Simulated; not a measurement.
Consider this structure.

```yaml
crystal:
  lattice:
    - [3.46125, 0.00000, 0.00000]
    - [0.00000, 3.46125, 0.00000]
    - [0.00000, 0.00000, 10.88374]
  atoms:
    - { symbol: Si, position: [0.00000, 0.00000, 0.87454] }
    - { symbol: Si, position: [0.00000, 0.00000, 0.23850] }
    - { symbol: Si, position: [0.00000, 0.00000, 0.55652] }
    - { symbol: Ni, position: [0.50000, 0.50000, 0.87454] }
    - { symbol: Ni, position: [0.50000, 0.50000, 0.23850] }
    - { symbol: Ni, position: [0.50000, 0.50000, 0.55652] }
    - { symbol: Ni, position: [0.00000, 0.50000, 0.07949] }
    - { symbol: Ni, position: [0.00000, 0.50000, 0.39751] }
    - { symbol: Ni, position: [0.00000, 0.50000, 0.71553] }
    - { symbol: Ni, position: [0.50000, 0.00000, 0.07949] }
    - { symbol: Ni, position: [0.50000, 0.00000, 0.39751] }
    - { symbol: Ni, position: [0.50000, 0.00000, 0.71553] }
```

### Give a crystallographic description of this input.

The formula is SiNi3. Space group P4mm (No. 99), lattice primitive tetragonal. Atoms per cell: 12 (3 Si, 9 Ni). By contacts within bonding range, the coordination numbers are Si 12 and Ni 8 to 12 (mean 11.1).

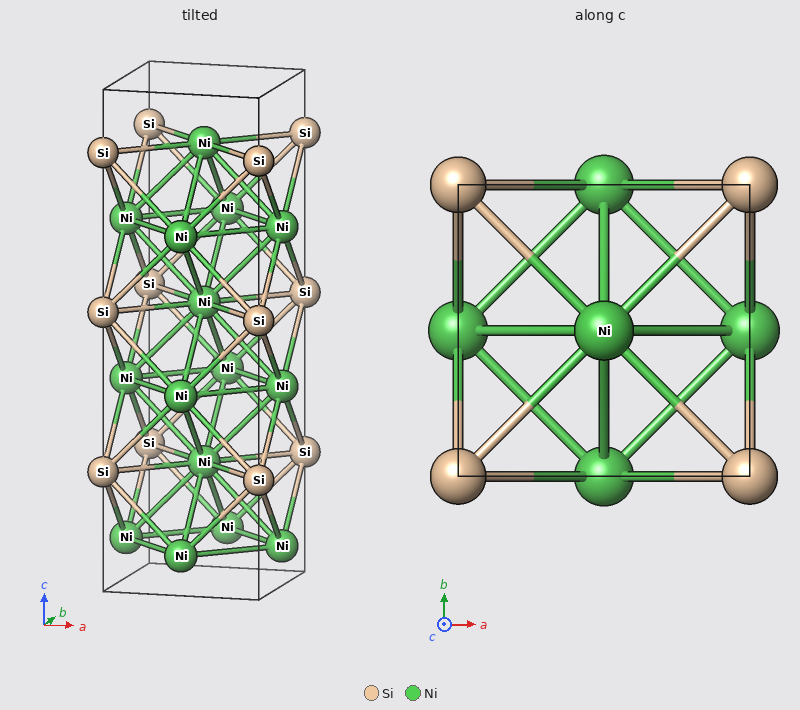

Ball-and-stick drawing of the structure, looking slightly off an axis and along the c axis. The box is the conventional unit cell; atoms on or close to its faces, edges and corners are drawn wherever they repeat.

Provenance: a structure as deposited in the Crystallography Open Database. The crystal was then opened or pressed together across a cut. It was run through an electronic-structure code as a DFT input.

At this level of theory the cell isn't at rest (stretched, at -6 GPa and forces up to 1.8 eV/Å), so its distances can differ from those at equilibrium, the more so the softer the solid.

Timing: the PBEsol single point behind this (12 atoms in its input) took 81 s of wall time on 2 threads of Arm Neoverse V1, with a peak memory of 1 GiB. Launch command: `dft run input.yaml --threads 2 --pin off --max-ram 5120MiB --backend cpu --events-out ev --progress --plain --runs-dir out`. The host was shared with other jobs. The program was a development build.
